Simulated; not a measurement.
Geometry relaxation, with input and output: NiSi (part 1 of 2)

System: NiSi (P2₁3, 8 atoms in the cell).
Method: DFT PBE, scalar-relativistic, plane waves, PAW, no spin polarisation.

The structure derives from an entry of the Crystallography Open Database. Figures and captions count atoms from 1; the log counts them from 0 in places.

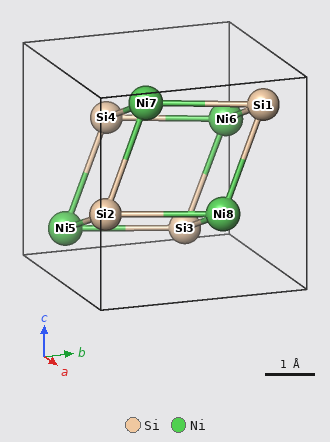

Figure 1. The structure as given in the input (ball-and-stick view of the cell of the calculation, seen slightly off an axis; atoms are numbered from 1 in the order of the input). Near neighbours in the crystal (not all of them lie inside the picture): Si has 7 Ni at 2.37 to 2.45 Å; Ni has 7 Si at 2.37 to 2.45 Å.

Results in brief

- outcome: converged
- space group (tolerance 0.01 Å): P2₁3 (198)
- electrons treated: 88
- free energy: −25905.3438 eV
- Fermi energy: 16.241 eV
- gap on the k-point mesh: none (metallic)
- pressure: 0.01 GPa
- final volume: 92.26 Å³
- largest force (length of the vector) at the end: 0.003 eV/Å
- final cell: a = 4.519 Å, b = 4.519 Å, c = 4.519 Å, α = 90.00°, β = 90.00°, γ = 90.00°
- hardware: 2 threads of Arm Neoverse V1, 24 GiB of memory available, shared host
- wall time: 56 s (CPU time 1.9 min)
- peak memory: 0.47 GiB

Notes

The run has no spin polarisation, so a magnetic state may lie lower.

Input file
```yaml
crystal:
  lattice:
    - [4.5202310466, 0.0, 0.0]
    - [0.0, 4.5202310466, 0.0]
    - [0.0, 0.0, 4.5202310466]
  atoms:
    - { symbol: Si, position: [0.8463624098, 0.8463624098, 0.8463624098] }
    - { symbol: Si, position: [0.6536375902, 0.1536375902, 0.3463624098] }
    - { symbol: Si, position: [0.3463624098, 0.6536375902, 0.1536375902] }
    - { symbol: Si, position: [0.1536375902, 0.3463624098, 0.6536375902] }
    - { symbol: Ni, position: [0.1489587222, 0.1489587222, 0.1489587222] }
    - { symbol: Ni, position: [0.3510412778, 0.8510412778, 0.6489587222] }
    - { symbol: Ni, position: [0.6489587222, 0.3510412778, 0.8510412778] }
    - { symbol: Ni, position: [0.8510412778, 0.6489587222, 0.3510412778] }
basis:
  ecutwfc: 420
kpoints:
  mp_grid: { grid: [8, 8, 8] }
hamiltonian:
  xc: pbe
scf:
  occupations: { method: gaussian, width: 0.1 }
output:
  forces: true
  stress: true
  eigenvalues: true
  write_density: true
  write_potential: true
  elf: true
  volumetric_format: npy
relax:
  adjacent_minimum: "off"
  f_tol: 0.005
  max_steps: 80
  cell: { stress_tol: 0.05 }
```

Launched with:
```bash
dft run input.yaml --threads 2 --pin off --max-ram 5120MiB --backend cpu --events-out ev --progress --plain --runs-dir out
```

Output
```
Engine: dft, aarch64-unknown-linux-gnu
Pseudopotentials: kind: paw
Pseudopotential: Si, paw, valence charge 4, recommended cutoff 420 eV (normal), Si.paw
Pseudopotential: Ni, paw, valence charge 18, recommended cutoff 420 eV (normal), Ni.paw
Functional definition: PBE
  parameter kappa = 0.804
  parameter beta = 0.06672455060314922
  exchange = pbe_x(kappa = kappa, mu = beta*pi^2/3)
  correlation = pbe_c(beta = beta)
Crystal: 8 atoms, lattice volume = 92.360 Å³
Basis set: ecut = 420 eV, 1839 PW (Γ), exchange–correlation on 64×64×64 points (8 copies of the dense FFT grid, shifted against one another)
Bands: 53, of which v1, the nominal top of the filled ones, is band 44 counted from 1 (43 counted from 0)
Symmetry: 12 space group operations
Space group: P213 (ITA 198), of the structure as read, at distance tolerance 4.5e-5 Å
k-points: 45 of 512 (time reversal used)
Non-local potential: Si, projectors of the file, l = 0: 2, l = 1: 2, l = 2: 2
Non-local potential: Ni, projectors of the file, l = 0: 3, l = 1: 2, l = 2: 3, l = 3: 1
PAW form: soft (Blöchl's): semilocal exchange-correlation on the pseudo side does not see the compensation charge
PAW one-centre angular grid: Si, 110 points (default); XC on 64 Gauss nodes
PAW one-centre angular grid: Ni, 590 points (default); XC on 64 Gauss nodes
Initial density: superposition of atomic densities (neutral atoms: chi_scale 0, normalization atom), corrected by the library's trained network
Initial wavefunctions: pseudopotential atomic-orbital guess
Functional: x = pbe(κ = 0.804, μ = 0.2195149727645171), c = pbe(β = 0.06672455060314922)
SCF iter   1: F=—  HF=-25905.344913 eV  |F-HF|=—  |Δ(HF+E_count)|=         —  Δρ=5.09e-3  dr2=1.07e-2  ethr=1.77e-3  ⟨swp⟩=7.5  Hψ=9371  notcnv=0
preconditioner: auto → Kerker (q_TF=auto, 2.706 Å⁻¹)  [metal: Δε(μ)=0.054 eV  Ē_g=6.982 eV  σ=0.100 eV  W_gap=0.29  n_scr=26 (ndim 8)  ℏωp=28.9 eV  f_vac=0.000  D(μ)=2.20/eV (n_scr^D=18)]
SCF iter   2: F=—  HF=-25905.343921 eV  |F-HF|=—  |Δ(HF+E_count)|=   9.92e-4  Δρ=2.82e-3  dr2=4.30e-3  ethr=1.22e-5  ⟨swp⟩=2.0  Hψ=3743  notcnv=0  defer=3
SCF iter   3: F=—  HF=-25905.343769 eV  |F-HF|=—  |Δ(HF+E_count)|=   1.51e-4  Δρ=6.81e-4  dr2=1.98e-4  ethr=4.89e-6  ⟨swp⟩=2.6  Hψ=3466  notcnv=0  defer=3
SCF iter   4: F=—  HF=-25905.343765 eV  |F-HF|=—  |Δ(HF+E_count)|=   3.89e-6  Δρ=1.59e-4  dr2=2.37e-5  ethr=2.25e-7  ⟨swp⟩=2.0  Hψ=3262  notcnv=0  defer=3
SCF iter   5: F=—  HF=-25905.343716 eV  |F-HF|=—  |Δ(HF+E_count)|=   4.95e-5  Δρ=1.35e-4  dr2=9.55e-6  ethr=2.69e-8  ⟨swp⟩=2.3  Hψ=3666  notcnv=0  defer=3
SCF iter   6: F=—  HF=-25905.343715 eV  |F-HF|=—  |Δ(HF+E_count)|=   1.35e-6  Δρ=5.14e-5  dr2=1.21e-6  ethr=1.08e-8  ⟨swp⟩=1.4  Hψ=2574  notcnv=0  defer=3
SCF iter   7: F=-25905.343714 eV  HF=-25905.343714 eV  |F-HF|=3.78e-8  |Δ(HF+E_count)|=   3.15e-7  Δρ=8.80e-6  dr2=5.38e-8  ethr=1.14e-10  ⟨swp⟩=11.4  Hψ=17807  notcnv=0
SCF 1 converged in 7 iterations: F = -25905.343714 eV  dr2 = 5.38e-8
  greatest PAW one-centre occupation: 1.001 electrons in one spin orbital (limit 2), on the Ni atom at site 6 (counted from 0), in its partial waves of l = 1
relax step   1: F+E_penalty+E_count = -25905.34371419 eV  Δ(F+E_penalty+E_count) = +0.000e0 eV  max|allowed force component| = 4.908e-3 eV/Å  Δτ_max = 0.0000 Å  P = -0.186 GPa  Ω = 92.360 Å³  (7 SCF iters, dr2 threshold 1.00e-7 eV, accepted)
Crystal: 8 atoms, lattice volume = 92.307 Å³
Initial density: handed on by an earlier stage of this run
Initial wavefunctions: those handed on with the density
iter 1 solved again at ethr=3.11e-9 eV; its pass at ethr=3.10e-3 eV (dr2=2.74e-6 eV) is discarded
SCF iter   1: F=—  HF=-25905.343843 eV  |F-HF|=—  |Δ(HF+E_count)|=         —  Δρ=6.65e-5  dr2=2.82e-6  ethr=3.11e-9  ⟨swp⟩=2.1  Hψ=9951  notcnv=0
preconditioner: auto → Kerker (q_TF=auto, 2.707 Å⁻¹)  [metal: Δε(μ)=0.053 eV  Ē_g=6.996 eV  σ=0.100 eV  W_gap=0.29  n_scr=26 (ndim 8)  ℏωp=28.9 eV  f_vac=0.000  D(μ)=2.17/eV (n_scr^D=18)]
SCF iter   2: F=—  HF=-25905.343784 eV  |F-HF|=—  |Δ(HF+E_count)|=   5.86e-5  Δρ=3.00e-5  dr2=7.76e-7  ethr=3.11e-9  ⟨swp⟩=2.0  Hψ=3648  notcnv=0
iter 3 did not close the SCF: its close was put off for the readings that it lacked (scf_convergence_deferred on its scf_iter line)
SCF iter   3: F=-25905.343784 eV  HF=-25905.343784 eV  |F-HF|=6.26e-8  |Δ(HF+E_count)|=   2.97e-7  Δρ=9.88e-6  dr2=7.77e-8  ethr=8.82e-10  ⟨swp⟩=2.8  Hψ=4095  notcnv=0
iter 4 did not close the SCF: its close was put off for the readings that it lacked (scf_convergence_deferred on its scf_iter line)
SCF iter   4: F=-25905.343784 eV  HF=-25905.343784 eV  |F-HF|=1.44e-8  |Δ(HF+E_count)|=   2.61e-8  Δρ=4.64e-6  dr2=1.59e-8  ethr=8.83e-11  ⟨swp⟩=2.0  Hψ=3647  notcnv=0
iter 5 did not close the SCF: its close was put off for the readings that it lacked (scf_convergence_deferred on its scf_iter line)
SCF iter   5: F=-25905.343784 eV  HF=-25905.343784 eV  |F-HF|=2.95e-10  |Δ(HF+E_count)|=   2.55e-9  Δρ=6.00e-7  dr2=3.35e-10  ethr=1.81e-11  ⟨swp⟩=2.0  Hψ=3468  notcnv=0
SCF iter   6: F=-25905.343784 eV  HF=-25905.343784 eV  |F-HF|=3.64e-12  |Δ(HF+E_count)|=  7.64e-11  Δρ=1.77e-7  dr2=2.02e-11  ethr=1.00e-12  ⟨swp⟩=5.0  Hψ=12541  notcnv=0
SCF 2 converged in 6 iterations: F = -25905.343784 eV  dr2 = 2.02e-11
  greatest PAW one-centre occupation: 1.001 electrons in one spin orbital (limit 2), on the Ni atom at site 7 (counted from 0), in its partial waves of l = 1
relax step   2: F+E_penalty+E_count = -25905.34378380 eV  Δ(F+E_penalty+E_count) = -6.961e-5 eV  max|allowed force component| = 4.014e-3 eV/Å  Δτ_max = 0.0003 Å  P = -0.084 GPa  Ω = 92.307 Å³  energy of the carried Pulay correction = +1.595e-5 eV  (6 SCF iters, accepted)
Crystal: 8 atoms, lattice volume = 92.260 Å³
iter 1 solved again at ethr=1.19e-8 eV; its pass at ethr=3.10e-3 eV (dr2=1.05e-5 eV) is discarded
SCF iter   1: F=—  HF=-25905.343886 eV  |F-HF|=—  |Δ(HF+E_count)|=         —  Δρ=1.16e-4  dr2=1.02e-5  ethr=1.19e-8  ⟨swp⟩=2.0  Hψ=9952  notcnv=0
preconditioner: auto → Kerker (q_TF=auto, 2.707 Å⁻¹)  [metal: Δε(μ)=0.053 eV  Ē_g=7.000 eV  σ=0.100 eV  W_gap=0.29  n_scr=26 (ndim 8)  ℏωp=28.9 eV  f_vac=0.000  D(μ)=2.16/eV (n_scr^D=18)]
SCF iter   2: F=—  HF=-25905.343825 eV  |F-HF|=—  |Δ(HF+E_count)|=   6.05e-5  Δρ=6.37e-5  dr2=3.96e-6  ethr=1.16e-8  ⟨swp⟩=1.0  Hψ=2385  notcnv=0
SCF iter   3: F=—  HF=-25905.343824 eV  |F-HF|=—  |Δ(HF+E_count)|=   1.46e-6  Δρ=1.35e-5  dr2=9.90e-8  ethr=4.50e-9  ⟨swp⟩=2.0  Hψ=3645  notcnv=0
SCF iter   4: F=—  HF=-25905.343824 eV  |F-HF|=—  |Δ(HF+E_count)|=   3.05e-8  Δρ=6.29e-6  dr2=2.58e-8  ethr=1.12e-10  ⟨swp⟩=2.3  Hψ=4168  notcnv=0
iter 5 did not close the SCF: its close was put off for the readings that it lacked (scf_convergence_deferred on its scf_iter line)
SCF iter   5: F=-25905.343824 eV  HF=-25905.343824 eV  |F-HF|=8.48e-10  |Δ(HF+E_count)|=   4.46e-9  Δρ=1.10e-6  dr2=1.23e-9  ethr=2.93e-11  ⟨swp⟩=2.1  Hψ=3345  notcnv=0
SCF iter   6: F=-25905.343824 eV  HF=-25905.343824 eV  |F-HF|=4.00e-11  |Δ(HF+E_count)|=  3.06e-10  Δρ=2.76e-7  dr2=6.23e-11  ethr=1.40e-12  ⟨swp⟩=4.9  Hψ=13057  notcnv=0
SCF 3 converged in 6 iterations: F = -25905.343824 eV  dr2 = 6.23e-11
relax step   3: F+E_penalty+E_count = -25905.34382393 eV  Δ(F+E_penalty+E_count) = -4.013e-5 eV  max|allowed force component| = 1.956e-3 eV/Å  Δτ_max = 0.0007 Å  P = +0.012 GPa  Ω = 92.260 Å³  energy of the carried Pulay correction = +3.044e-5 eV  (6 SCF iters, accepted)
Initial wavefunctions: pseudopotential atomic-orbital guess (no wavefunctions were taken with the density)
iter 1 solved again at ethr=7.50e-7 eV; its pass at ethr=3.10e-3 eV (dr2=6.60e-4 eV) is discarded
SCF iter   1: F=—  HF=-25905.343819 eV  |F-HF|=—  |Δ(HF+E_count)|=         —  Δρ=3.54e-6  dr2=3.57e-9  ethr=7.50e-7  ⟨swp⟩=2.9  Hψ=14242  notcnv=0
eigensolver tolerance schedule: the retry pair's looser diagonalisation over-reported the residual by 184908.19 of it (diagonalisation noise at an unbounded share of the residual, at the tolerance the schedule requests for it); recorded, not acted on — ethr = c·dr2/N_el stays at c = 1.0e-1
SCF iter   2: F=—  HF=-25905.343766 eV  |F-HF|=—  |Δ(HF+E_count)|=   5.22e-5  Δρ=1.90e-6  dr2=1.49e-9  ethr=4.05e-12  ⟨swp⟩=4.0  Hψ=6626  notcnv=0
SCF iter   3: F=—  HF=-25905.343766 eV  |F-HF|=—  |Δ(HF+E_count)|=  4.00e-11  Δρ=6.46e-7  dr2=2.21e-10  ethr=1.70e-12  ⟨swp⟩=2.1  Hψ=3819  notcnv=0
iter 4 did not close the SCF: its close was put off for the readings that it lacked (scf_convergence_deferred on its scf_iter line)
SCF iter   4: F=-25905.343766 eV  HF=-25905.343766 eV  |F-HF|=1.09e-11  |Δ(HF+E_count)|=  1.46e-11  Δρ=2.46e-7  dr2=2.78e-11  ethr=1.00e-12  ⟨swp⟩=1.0  Hψ=2387  notcnv=0
iter 5 did not close the SCF: its close was put off for the readings that it lacked (scf_convergence_deferred on its scf_iter line)
SCF iter   5: F=-25905.343766 eV  HF=-25905.343766 eV  |F-HF|=0.00e0  |Δ(HF+E_count)|=  7.28e-12  Δρ=5.45e-8  dr2=2.81e-12  ethr=1.00e-12  ⟨swp⟩=1.0  Hψ=2385  notcnv=0
iter 6 did not close the SCF: its close was put off for the readings that it lacked (scf_convergence_deferred on its scf_iter line)
SCF iter   6: F=-25905.343766 eV  HF=-25905.343766 eV  |F-HF|=7.28e-12  |Δ(HF+E_count)|=  3.64e-12  Δρ=3.99e-8  dr2=1.15e-12  ethr=1.00e-12  ⟨swp⟩=1.0  Hψ=2385  notcnv=0
iter 7 did not close the SCF: its close was put off for the readings that it lacked (scf_convergence_deferred on its scf_iter line)
SCF iter   7: F=-25905.343766 eV  HF=-25905.343766 eV  |F-HF|=3.64e-12  |Δ(HF+E_count)|=  3.64e-12  Δρ=1.16e-8  dr2=7.42e-14  ethr=1.00e-12  ⟨swp⟩=1.0  Hψ=2385  notcnv=0
SCF iter   8: F=-25905.343766 eV  HF=-25905.343766 eV  |F-HF|=1.09e-11  |Δ(HF+E_count)|=  1.09e-11  Δρ=3.94e-9  dr2=7.08e-15  ethr=1.00e-12  ⟨swp⟩=3.0  Hψ=7345  notcnv=0
SCF 4 converged in 8 iterations: F = -25905.343766 eV  dr2 = 7.08e-15
  greatest PAW one-centre occupation: 1.001 electrons in one spin orbital (limit 2), on the Ni atom at site 5 (counted from 0), in its partial waves of l = 1
relax step   4: F+E_penalty+E_count = -25905.34376627 eV  Δ(F+E_penalty+E_count) = +5.766e-5 eV  max|allowed force component| = 1.953e-3 eV/Å  Δτ_max = 0.0000 Å  P = +0.012 GPa  Ω = 92.260 Å³  stress off target by 1.25e-2 GPa  SCF on the basis re-selected at this cell (its energy is not comparable with the rows above)  (8 SCF iters)
```

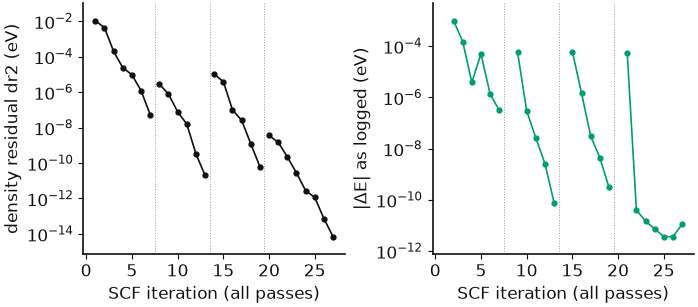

Figure 2. Convergence of the self-consistent field: density residual dr2 and size of the energy change against the SCF iteration. The dotted lines part the SCF passes of the relaxation: geometry steps, rejected trials and re-solves on a re-selected basis. The passes take 7, 6, 6 and 8 iterations.

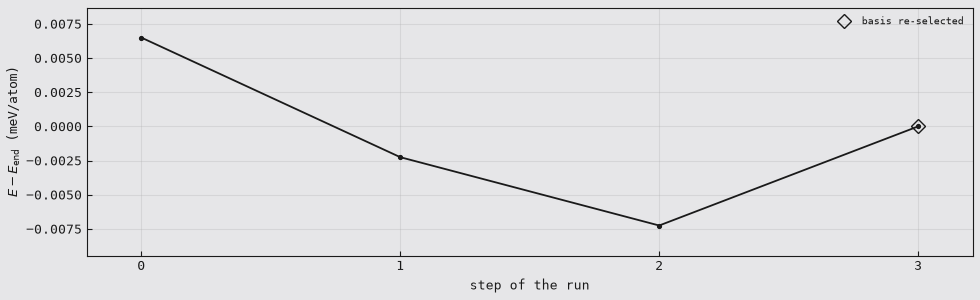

Figure 3. Progress of the relaxation, step by step (the first geometry is step 0 here and step 1 in the log). No atom moves by more than 0.005 Å relative to the cell. Cell: a = b = c 4.520 → 4.519 Å (0.0 %). Volume −0.1 %. The space group stays P2_13 (No. 198). Over 2 geometry steps the energy falls by next to nothing (0.0 meV per atom). The largest force component goes from 0.0049 to 0.002 eV/Å. Pressure: −0.19 GPa at the start and 0.01 GPa at the end. A last SCF at the same geometry on a re-selected plane-wave basis shifts the energy by +0.0 meV per atom. (Atoms are counted from 1 in the order of the input.)

```
basis re-selected at this cell: Δ(F+E_penalty+E_count) = +5.766e-5 eV, ΔP = +0.001 GPa vs the last step (what re-selecting the basis moved, of the pressure what is left beyond the Pulay correction that the steps carried, after the strain that the cell walked since its last selection, with what the two solves' SCF thresholds leave and, on support functions, any second-order correction that the steps lacked; it is no measure of the basis error at this ecutwfc). This SCF's stress stands 1.25e-2 GPa from its target on what of the cell is left free (relax.cell.stress_tol is 5.00e-2 GPa) and its largest allowed force component is 1.95e-3 eV/Å (relax.f_tol is 5.00e-3 eV/Å): within both
SCF converged after 8 iterations
Free energy (F): -25905.343766 eV
Harris-Foulkes:  -25905.343766 eV  (|F-HF|=1.09e-11)
Internal energy: -25905.332943 eV  (E = F + TS)
E sigma→0 (E₀):  -25905.338355 eV
Entropy (-TS):   -0.010823 eV (-1.353 meV/atom)
Fermi energy:    16.241386 eV
```
